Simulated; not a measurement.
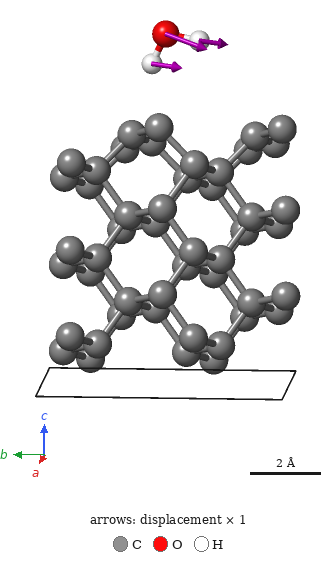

A constrained relaxation of a slab of composition H$_{2}$C$_{48}$O (cut from the Fd-3m phase). The starting structure is drawn; purple arrows show the displacements, at their true length.

The picture is a ball-and-stick view of the cell of the calculation, outlined in the plane, without the vacuum (origin shifted), seen from a free direction.

Case: 1 H2O a cell, tilted, over a top C site. The slab is the (1 1 0) face of C with H2O on it. 24 atoms are held fixed.

All numbers below come from DFT PBE+D3(BJ), scalar-relativistic, plane waves, PAW. Set-up: plane-wave cutoff 420 eV; k-point mesh 3 × 2 × 1; occupations gaussian; smearing width 0.05 eV; no spin polarisation; dipole correction; atoms relaxed in a fixed cell; force threshold 0.04 eV/Å; at most 100 steps.

**Atoms of which element are displaced furthest, and by how much?**

Oxygen: up to 1.41 Å, against 1.01 Å for hydrogen.

**What happened in the run?**

The atom that moves furthest is the O atom (1.41 Å at 67° to the normal (−c side)). By element the largest moves are O 1.41 Å, H 1.01 Å, C 0.02 Å. The lattice vectors keep their values. Some distances before and after: H–O 0.990 → 0.971 Å, C–C 1.479 → 1.489 Å. After 17 accepted moves (22 points after the start) the energy has fallen by 0.156 eV per cell of the calculation. The largest force component left free by the constraints goes from 0.88 to 0.0062 eV/Å. The line search rejected the trial steps at points 4, 11, 16, 18 of the run, counted from 0. 1 step only repeated the SCF at the same geometry. The run took 5.7 min on 4 threads of Intel(R) Xeon(R) 6975P-C (Granite Rapids), with other jobs on the host, peak memory 2.3 GiB.

Limits of the set-up: the k-point mesh may be coarse for a cell with partly filled bands; the periodic images lie only 5.0 Å apart, so the values are limited by the cell's size.
